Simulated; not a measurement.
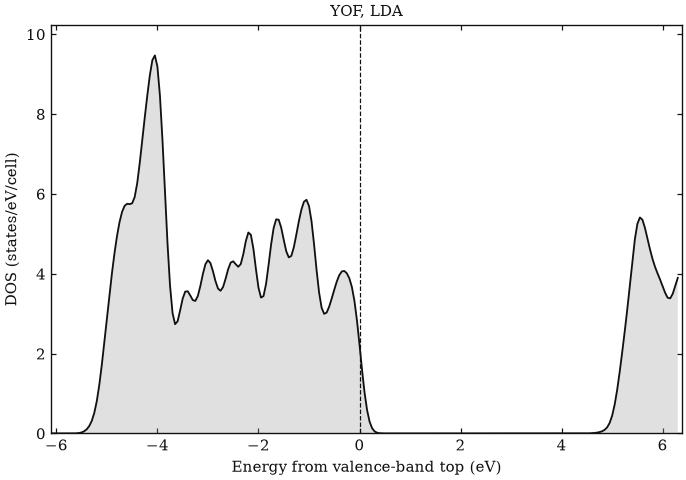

Write a caption that states what the plot shows.

Density of states of YOF, space group P4/nmm (No. 129), 6 atoms in the cell. Method: DFT, LDA, plane waves, PAW, no spin polarisation, 6×6×6 k mesh, 420 eV cutoff. Energies are counted from the top of the valence band. The curve is built from the levels of the k mesh with Gaussians 0.3 eV wide, which also blur the band edges.

There is a gap; over the k points computed it is 4.84 eV (indirect; the smallest direct gap is 5.06 eV). The upper group of valence states starts about 5.3 eV under the valence-band top, with a gap beneath it; it holds about 24 electrons a cell. Within the window shown, the tallest peak of the filled states lies 4.0 eV under the valence-band top, at about 9.5 states per eV and cell.

The cell is at −7 GPa in this functional.

The LDA single point behind this (6 atoms in its input) needed 2.1 s (wall time) on 4 threads of Arm Neoverse V1. The host was shared, so the time is rough. The program was a development build.
